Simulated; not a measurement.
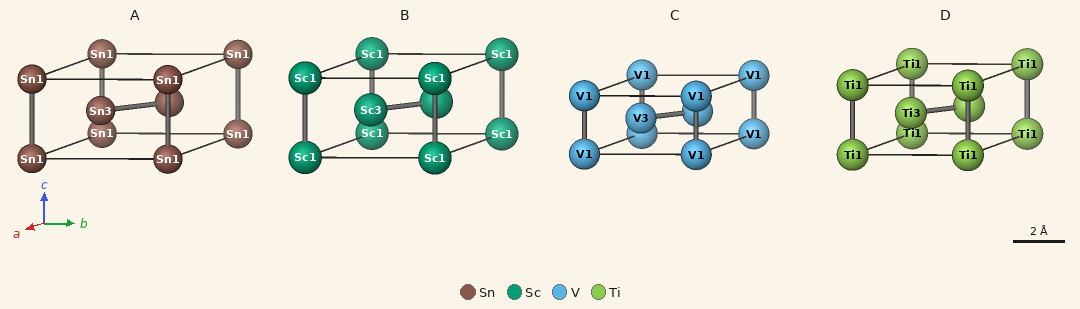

One structure type (space group P6/mmm for the parent) with different elements on its sites, each relaxed in cell and atoms to zero pressure (within 0.1 GPa). A ball-and-stick model of the cell of the calculation, seen from a free direction.

These are results of DFT r2SCAN, scalar-relativistic, plane waves, PAW, not measurements. (plane-wave cutoff 500 eV; occupations gaussian; smearing width 0.1 eV; no spin polarisation) The k-mesh is chosen for each cell (12×12×14, 12×12×18).

Q: Give the formulas, and rank the crystals by volume per atom, smallest first.

A: C = V (13.4 Å³), D = Ti (17.0 Å³), B = Sc (24.7 Å³), A = Sn (27.1 Å³).

Cost: 3 of the runs behind this (r2SCAN cell relaxation) needed 38 to 96 s of wall time each, on one thread of Intel Xeon 6975P-C (Granite Rapids) or virtual AMD Turin (Zen 5). Shared hosts; development build.
